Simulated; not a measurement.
The calculation's input:

```
crystal:
  lattice:
    - [3.56403, 0.0, 0.0]
    - [0.0, 3.56403, 0.0]
    - [0.0, 0.0, 3.56403]
  atoms:
    - { symbol: Cr, position: [0.0, 0.0, 0.0], spin: -3.0 }
    - { symbol: Fe, position: [0.0, 0.5, 0.5], spin: 4.0 }
    - { symbol: Fe, position: [0.5, 0.5, 0.0], spin: 4.0 }
    - { symbol: Fe, position: [0.5, 0.0, 0.5], spin: 4.0 }
magnetization:
  spin_polarized: true
basis:
  ecutwfc: 500
  fft_grid_basis: typed
kpoints:
  mp_grid: { grid: [10, 10, 10] }
hamiltonian:
  xc: r2scan
  pseudopotentials: { kind: paw }
scf:
  occupations: { method: gaussian, width: 0.05 }
output:
  forces: true
  stress: true
  eigenvalues: true
  bader: true
  write_density: true
  volumetric_format: npy
  populations: true
  elf: true
```

Run with:

```sh
dft run input.yaml --threads 2 --pin off --max-ram 4096MiB --backend cpu --events-out ev --progress --plain --runs-dir out
```

The picture shows the conventional cell of the magnetic structure (a = 3.56 Å, b = 3.56 Å, c = 3.56 Å, α = 90.00°, β = 90.00°, γ = 90.00°).

Space group Pm-3m; the calculation finds a residual pressure of about 9 GPa at this fixed cell; spin-polarised. Net moment 3.8 μB in the 4-atom cell of the calculation; not all magnetic orders were tried. r2SCAN tends to overestimate the moments of metals. The cell comes from a database of computed structures, not from a measurement.

All numbers below come from an electronic-structure code, DFT r2SCAN, scalar-relativistic, plane waves, PAW.

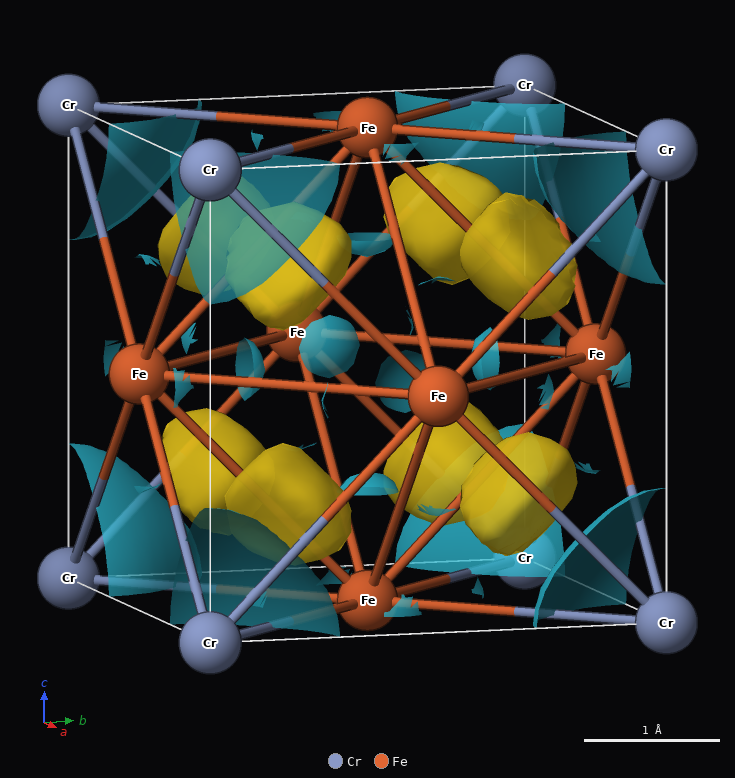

CrFe3. Bonding charge density, ρ(crystal) − Σ ρ(neutral atoms): yellow surfaces at +0.04 and cyan ones at −0.04 e/Å³, in the conventional cell of the magnetic structure seen slightly off an axis (the regions close to the nuclei are left out). Cores are masked to 0.9 Å (Cr) and 0.9 Å (Fe).

The plotted fields are those of the smooth pseudo-waves, so they aren't physical inside the PAW spheres.

Question: Where does charge go when the atoms form this crystal?

Answer: Cr–Fe (2.52 Å): Δρ is +0.03 e/Å³ at the midpoint. Fe–Fe (2.52 Å): Δρ is +0.03 e/Å³ at the midpoint. Over the whole cell, outside the masked cores, the largest gain, 0.05 e/Å³, lies 1.5 Å from a chromium nucleus and 1.5 Å from an iron one, and the largest loss lies at the edge of the masked core of Cr. In all about 0.19 e an atom is rearranged against the free atoms. Bader charges: Cr +0.56 and Fe −0.19 e. Among metals such charges hang on how the charge between the atoms is shared out.

Cost of the run: 67 s on 2 threads of Intel(R) Xeon(R) Processor @ 2.70GHz, with other jobs on the host, peak memory 0.68 GiB.
